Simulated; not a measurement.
Cell and atoms:

```
P W
1.0
     3.14958    0.00000    0.00000
     0.00000   11.13282    0.00000
     0.00000    0.00000    4.95411
P W
8 4
Direct
  0.50000 0.92990 0.11724
  0.00000 0.57010 0.61724
  0.50000 0.79699 0.79940
  0.00000 0.70301 0.29940
  0.00000 0.42990 0.11724
  0.50000 0.07010 0.61724
  0.00000 0.29699 0.79940
  0.50000 0.20301 0.29940
  0.50000 0.59312 0.00035
  0.00000 0.90688 0.50035
  0.00000 0.09312 0.00035
  0.50000 0.40688 0.50035
```

**Characterise the structure given above.**

The stoichiometry is P$_{2}$W. The atoms follow space group Cmc2_1 (No. 36); the Bravais lattice is base-centred orthorhombic. One cell contains 8 P, 4 W, 12 atoms in all. Around each W lie seven P at 2.47 to 2.48 Å. P takes two kinds of site: 4a with four W and one P (2.47 to 2.48 Å to W, 2.16 Å to P); 4a with three W and one P (2.48 Å to W, 2.16 Å to P). Some metal-metal contacts may not be counted. The bonds build a three-dimensional framework.

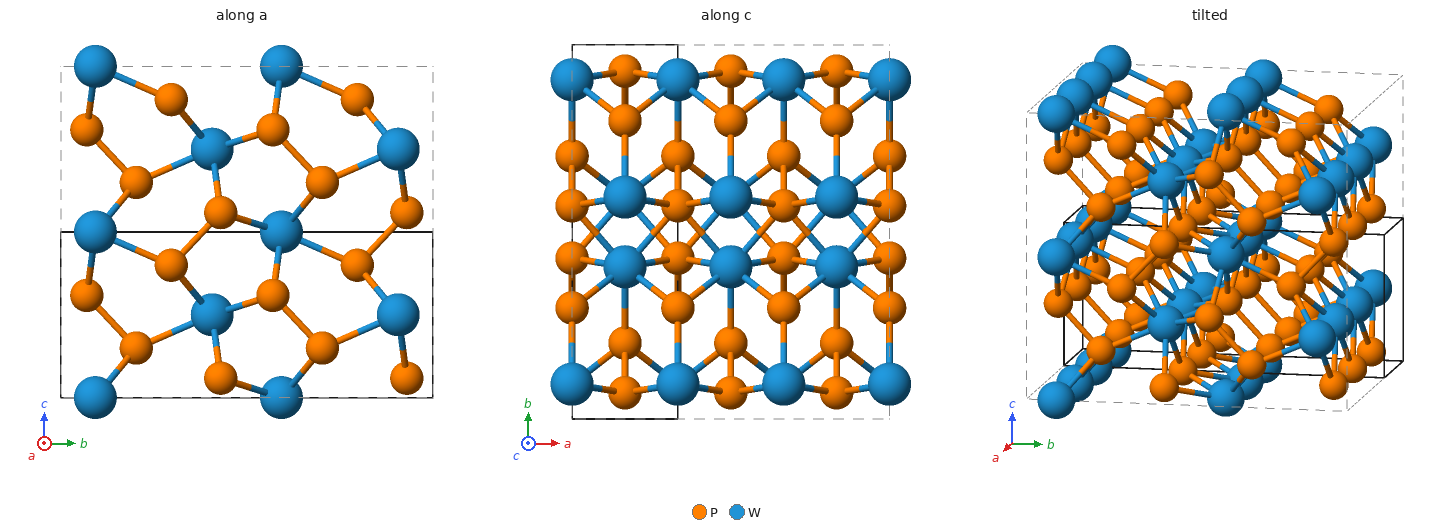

Ball-and-stick drawing of the structure, looking along the a axis, along the c axis and slightly off an axis. The picture spans 3×1×2 cells, one conventional unit cell being drawn with solid lines.

The structure was taken from a structure as deposited in the Crystallography Open Database. Earlier steps of the study, as a rule a relaxation of our own, may have changed the cell and positions, so they can lie some per cent off the listed ones. An electronic-structure calculation with the program was run on it.

Time and hardware: a run of the PBEsol single point behind this (6 atoms in its input) took 2.7 min of wall time on 2 threads of Intel Xeon Platinum 8488C (Sapphire Rapids), with a peak memory of 1.4 GiB. The command was `dft run input.yaml --threads 2 --pin off --max-ram 5120MiB --backend cpu --events-out ev --progress --plain --runs-dir out`. The host was shared, and the program was a development build.
